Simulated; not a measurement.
Geometry relaxation of Ga$_{2}$As$_{2}$H (part 3 of 3)

The same run, continued: Ga$_{2}$As$_{2}$H (slab, 5 atoms in the cell); DFT PBE, scalar-relativistic, plane waves, PAW, PAW set soft_1, spin-polarised; cutoff 420 eV, 7×7×1 k-mesh, Gaussian smearing of 0.05 eV, collinear spins. The structure derives from an entry of the Crystallography Open Database. The input holds or restrains some coordinates.

Geometry of the input (Å; fractional positions):
```
4.0630  0.0000  0.0000
0.0000  4.0630  0.0000
0.0000  0.0000  19.8905
As 0.0000  0.5000  0.2011
Ga 0.5000  0.5000  0.2733
As 0.5000  0.0000  0.3511
Ga 0.0000  0.0000  0.4218
H  0.2500  0.3750  0.3955
```

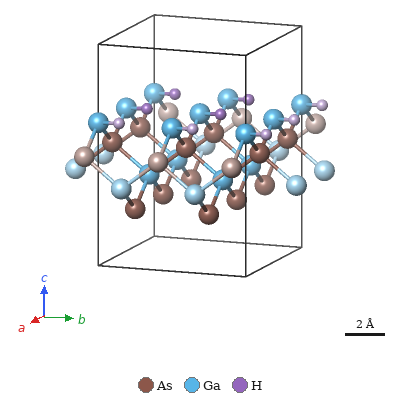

The geometry at step 5 of the log (ball-and-stick view of the 2 × 2 repeat of the cell, with the vacuum cut short, seen slightly off an axis; neighbours outside the cell are drawn fainter).

**Output, continued**
```
Entropy (-TS):   -0.003916 eV (-0.783 meV/atom)
Fermi energy:    -1.555884 eV
Dipole field:    D = 0.057514 V/Å  (p = 0.104362 e·Å, saw-weighted, corrected)
Work function:   Φ+ = 4.5909 eV   Φ− = 5.7349 eV
Levels:          The Fermi level and band energies are counted from a zero that moves with the ramp; work functions are not
--- Per-component energies (eV) ---
  E_band       = -1153.209069
  E_kinetic    = 422.381332
  E_local      = -36846.691353  (includes V_loc(G=0)·N_el)
  E_nonlocal   = -975.475512
  E_hartree    = 18770.067213
  E_xc         = -271.063173
  E_vxc        = -263.485281  (∫ρ·V_xc dr)
  E_paw        = -8005.244766  (= ΣΔE_a)
  E_vpaw       = -1030.053427  (= ΣTr[D̂ρ^β])
  E_aug_tail   = -0.001208  (compensation charges beyond the density's cutoff)
  E_efield     = 0.003001  (sawtooth field / dipole correction)
  E_vefield    = -0.018320  (∫n·V_field dr)
  E_ewald      = 9613.843707
  E_smearing   = -0.003916  (= −TS)
  E_closure    = 0.000000  (closes the sum)
  Σ components = -17292.184676   (vs F -17292.184676, Δ=0.00e0)
--- Forces (eV/Å), atoms counted from 1 ---
  atom   1  As     0.10749612    -0.10703298     0.35553768
  atom   2  Ga     0.12554807     0.21928116    -0.17202982
  atom   3  As     0.09813452    -0.64626046    -0.14435035
  atom   4  Ga     1.01553014     1.13751999    -0.03964693
  atom   5  H     -1.34670842    -0.60350792     0.00051383
  max |Σ_I F_I| component: 2.44e-5 eV/Å
--- Band table (eV; the first three rows and the last of 50) ---
  k-point 0 ↑: bands = ["-36.7876", "-36.7733", "-36.7573", "-36.7083", "-36.7038", "-36.3758", "-36.3487", "-36.3255", "-36.2403", "-36.2343", "-16.4939", "-16.4737", "-16.4552", "-16.3845", "-16.3574", "-15.7534", "-15.7236", "-15.6751", "-15.6576", "-15.6254", "-13.1017", "-11.5047", "-7.4768", "-4.6231", "-3.3622", "-2.9733", "-2.0156", "-1.5454", "-0.7022", "-0.0383", "0.7729", "0.8893", "1.5984", "2.8630", "2.9698"]
  k-point 1 ↑: bands = ["-36.7876", "-36.7733", "-36.7573", "-36.7082", "-36.7039", "-36.3756", "-36.3487", "-36.3256", "-36.2403", "-36.2343", "-16.4937", "-16.4732", "-16.4540", "-16.3848", "-16.3584", "-15.7561", "-15.7241", "-15.6749", "-15.6568", "-15.6267", "-12.9887", "-11.4768", "-7.3492", "-5.0491", "-3.4130", "-3.0556", "-2.1691", "-1.7748", "-0.9993", "-0.2275", "0.6043", "1.3384", "2.1764", "2.9321", "3.0951"]
  k-point 2 ↑: bands = ["-36.7875", "-36.7732", "-36.7574", "-36.7078", "-36.7040", "-36.3753", "-36.3488", "-36.3257", "-36.2403", "-36.2343", "-16.4938", "-16.4722", "-16.4508", "-16.3855", "-16.3604", "-15.7671", "-15.7193", "-15.6745", "-15.6553", "-15.6295", "-12.6925", "-11.4382", "-7.0122", "-5.9774", "-3.6366", "-2.9289", "-2.7388", "-1.8807", "-1.6093", "-0.5238", "0.6871", "1.4685", "2.9553", "3.4186", "3.9229"]
  k-point 24 ↓: bands = ["-36.7866", "-36.7713", "-36.7554", "-36.7054", "-36.7014", "-36.3652", "-36.3411", "-36.3171", "-36.2379", "-36.2308", "-16.5189", "-16.4716", "-16.4523", "-16.3748", "-16.3466", "-15.7414", "-15.7220", "-15.7108", "-15.6355", "-15.6299", "-12.1698", "-10.8390", "-8.0243", "-6.9078", "-4.3807", "-3.2517", "-3.0487", "-2.1295", "-0.7887", "-0.4378", "1.2876", "1.8977", "3.2784", "3.7734", "3.9108"]
--- Relaxed structure (8 steps of the walk, 8 accepted, 0 SCFs on fresh bases) ---
  F+E_penalty+E_count = -17292.18467582 eV   max|allowed force component| = 5.138e-4 eV/Å
  atoms:
    - { symbol: As, position: [0.0, 0.5, 0.20110104169999998] }
    - { symbol: Ga, position: [0.5, 0.5, 0.2733201266] }
    - { symbol: As, position: [0.5, 0.0, 0.35110196799999993] }
    - { symbol: Ga, position: [0.0, 0.0, 0.4218345051] }
    - { symbol: H, position: [0.25, 0.375, 0.45486880320663076] }
--- Löwdin populations: 5 sites ---
  site symbol       q [e]    m [muB]
     0     As     15.0052     0.0752
     1     Ga     12.9810    -0.0030
     2     As     14.9849     0.0170
     3     Ga     12.8176    -0.0023
     4      H      1.0954     0.0105
  spilling = 0.002032 (of n_electrons = 57.000000)
```

**File populations.tsv**
```
# site	symbol	l	j	q_up	q_dn
# orbitals = lowdin
# n_electrons = 57.000000
# spilling = 0.002032
0	As	0_4S	-	0.868426	0.867640
0	As	1_4P	-	1.671943	1.597491
0	As	2_3D	-	4.999844	4.999847
1	Ga	0_4S	-	0.586048	0.587520
1	Ga	1_4P	-	0.906851	0.908515
1	Ga	2_3D	-	4.996132	4.995981
2	As	0_4S	-	0.771526	0.770557
2	As	1_4P	-	1.729700	1.713661
2	As	2_3D	-	4.999712	4.999713
3	Ga	0_4S	-	0.653818	0.656181
3	Ga	1_4P	-	0.756648	0.756676
3	Ga	2_3D	-	4.997189	4.997131
4	H	0_1S	-	0.552979	0.542470
```

**Trajectory as extended XYZ (Å, eV, eV/Å), 8 frames, from step=1 to step=8**
```
5
Lattice="4.0630 0.0000 0.0000 0.0000 4.0630 0.0000 0.0000 0.0000 19.8905" Properties=species:S:1:pos:R:3:forces:R:3 step=1 energy=-17291.61602
As    0.0000    2.0315    4.0000    0.0742   0.0221   0.5956
Ga    2.0315    2.0315    5.4365    0.0898  -0.1404  -0.9589
As    2.0315    0.0000    6.9836    0.1569   0.3478  -0.3426
Ga    0.0000    0.0000    8.3905    0.1025   0.0690   0.2249
H     1.0157    1.5236    7.8676   -0.4233  -0.2985   0.4809
5
Lattice="4.0630 0.0000 0.0000 0.0000 4.0630 0.0000 0.0000 0.0000 19.8905" Properties=species:S:1:pos:R:3:forces:R:3 step=2 energy=-17291.72177
As    0.0000    2.0315    4.0000    0.0784   0.0049   0.5727
Ga    2.0315    2.0315    5.4365    0.1135  -0.0979  -0.7419
As    2.0315    0.0000    6.9836    0.2130   0.0584  -0.3681
Ga    0.0000    0.0000    8.3905    0.2090   0.2015  -0.0485
H     1.0157    1.5236    8.0626   -0.6138  -0.1669   0.5858
5
Lattice="4.0630 0.0000 0.0000 0.0000 4.0630 0.0000 0.0000 0.0000 19.8905" Properties=species:S:1:pos:R:3:forces:R:3 step=3 energy=-17291.84808
As    0.0000    2.0315    4.0000    0.0897  -0.0239   0.4872
Ga    2.0315    2.0315    5.4365    0.1252  -0.0167  -0.4976
As    2.0315    0.0000    6.9836    0.2540  -0.2095  -0.4067
Ga    0.0000    0.0000    8.3905    0.3536   0.3606  -0.2492
H     1.0157    1.5236    8.2626   -0.8224  -0.1105   0.6662
5
Lattice="4.0630 0.0000 0.0000 0.0000 4.0630 0.0000 0.0000 0.0000 19.8905" Properties=species:S:1:pos:R:3:forces:R:3 step=4 energy=-17291.97407
As    0.0000    2.0315    4.0000    0.1016  -0.0480   0.4584
Ga    2.0315    2.0315    5.4365    0.1229   0.0550  -0.3627
As    2.0315    0.0000    6.9836    0.2579  -0.3886  -0.3736
Ga    0.0000    0.0000    8.3905    0.5140   0.5379  -0.3311
H     1.0157    1.5236    8.4576   -0.9964  -0.1564   0.6092
5
Lattice="4.0630 0.0000 0.0000 0.0000 4.0630 0.0000 0.0000 0.0000 19.8905" Properties=species:S:1:pos:R:3:forces:R:3 step=5 energy=-17292.08103
As    0.0000    2.0315    4.0000    0.1116  -0.0761   0.4192
Ga    2.0315    2.0315    5.4365    0.1202   0.1365  -0.2792
As    2.0315    0.0000    6.9836    0.2277  -0.5369  -0.2875
Ga    0.0000    0.0000    8.3905    0.6936   0.7513  -0.3296
H     1.0157    1.5236    8.6526   -1.1530  -0.2749   0.4773
5
Lattice="4.0630 0.0000 0.0000 0.0000 4.0630 0.0000 0.0000 0.0000 19.8905" Properties=species:S:1:pos:R:3:forces:R:3 step=6 energy=-17292.15607
As    0.0000    2.0315    4.0000    0.1164  -0.1027   0.3880
Ga    2.0315    2.0315    5.4365    0.1211   0.1987  -0.2190
As    2.0315    0.0000    6.9836    0.1666  -0.6353  -0.2104
Ga    0.0000    0.0000    8.3905    0.8729   0.9767  -0.2372
H     1.0157    1.5236    8.8476   -1.2769  -0.4374   0.2788
5
Lattice="4.0630 0.0000 0.0000 0.0000 4.0630 0.0000 0.0000 0.0000 19.8905" Properties=species:S:1:pos:R:3:forces:R:3 step=7 energy=-17292.18468
As    0.0000    2.0315    4.0000    0.1075  -0.1070   0.3555
Ga    2.0315    2.0315    5.4365    0.1255   0.2193  -0.1720
As    2.0315    0.0000    6.9836    0.0982  -0.6462  -0.1444
Ga    0.0000    0.0000    8.3905    1.0155   1.1375  -0.0396
H     1.0157    1.5236    9.0476   -1.3467  -0.6035   0.0005
5
Lattice="4.0630 0.0000 0.0000 0.0000 4.0630 0.0000 0.0000 0.0000 19.8905" Properties=species:S:1:pos:R:3:forces:R:3 step=8 energy=-17292.18468
As    0.0000    2.0315    4.0000    0.1075  -0.1070   0.3555
Ga    2.0315    2.0315    5.4365    0.1255   0.2193  -0.1720
As    2.0315    0.0000    6.9836    0.0981  -0.6463  -0.1444
Ga    0.0000    0.0000    8.3905    1.0155   1.1375  -0.0396
H     1.0157    1.5236    9.0476   -1.3467  -0.6035   0.0005
```

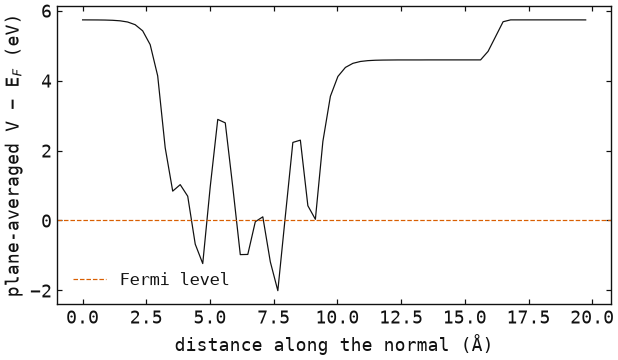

Plane average of the electrostatic potential energy of an electron across the cell, from the Fermi level. The vacuum level lies 4.59 eV above the Fermi level on the upper side and 5.73 eV on the lower.

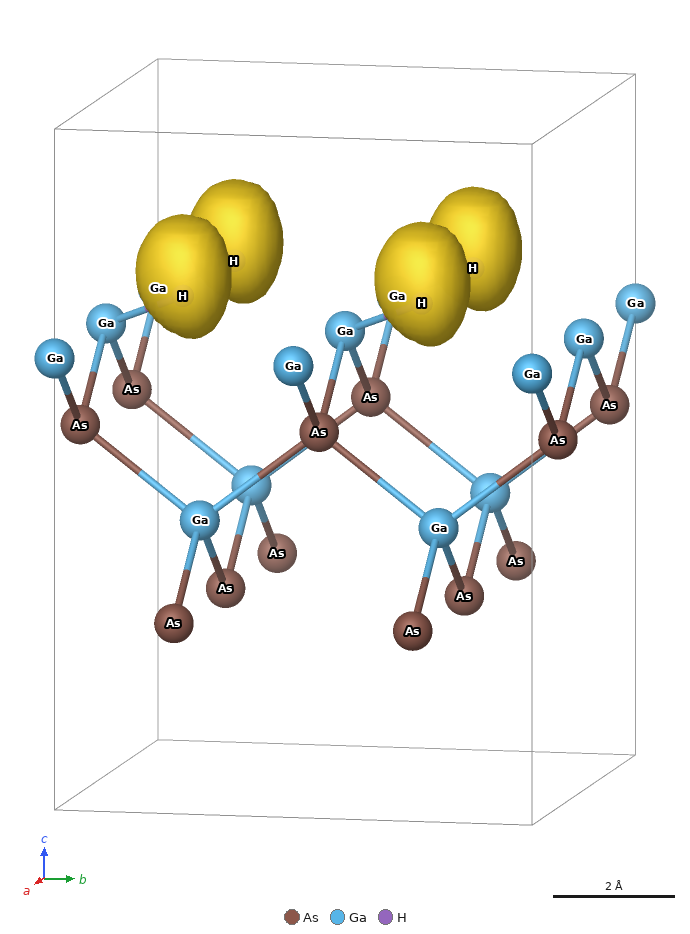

Isosurface of the electron localisation function at 0.9 (yellow), seen slightly off an axis. Core shells and regions of very low density are left out. Sticks mark near contacts. The ELF exceeds this value in one region around a hydrogen nucleus, counted in one cell of 5 atoms. Along the contacts the grid gives the following. Ga–As (2.47 Å): the ELF peaks at about 0.75 between the atoms, which marks a shared electron pair. The fields are those of the smooth PAW valence density.

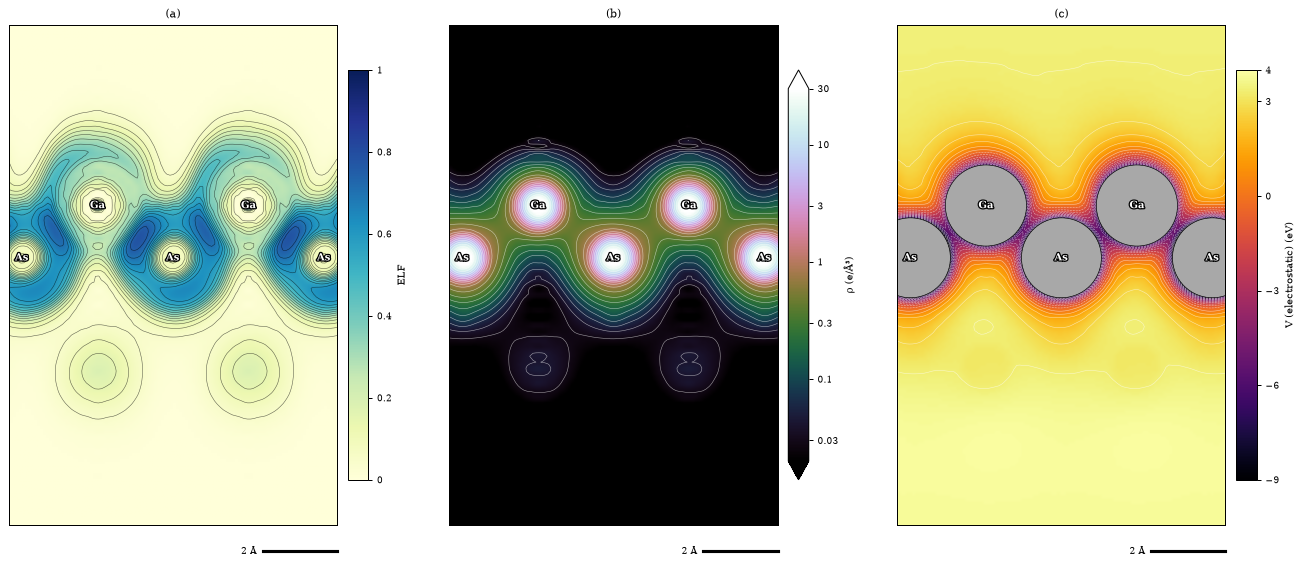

(a) electron localisation function; (b) valence electron density; (c) electrostatic potential (local pseudopotential plus Hartree) felt by an electron on the (010) plane of the calculation cell, a cut from vacuum to vacuum. Grey discs, where drawn, cover atomic cores. The section cuts through As and Ga sites. Ga–As (2.47 Å): ρ at the midpoint is about 0.47 e/Å³; the ELF peaks at about 0.80 between the atoms, as expected for localised, shared-pair bonding. The density dies away to nearly zero in the vacuum.

Time and hardware: a run of the PBE relaxation behind this (5 atoms in its input) took 6.4 min of wall time on 2 threads of Arm Neoverse V2, with a peak memory of 0.81 GiB. Launch command: `dft run input.yaml --threads 2 --pin off --max-ram 6144MiB --backend cpu --events-out ev --progress --plain --runs-dir out`. The host was shared, and the program was a development build.
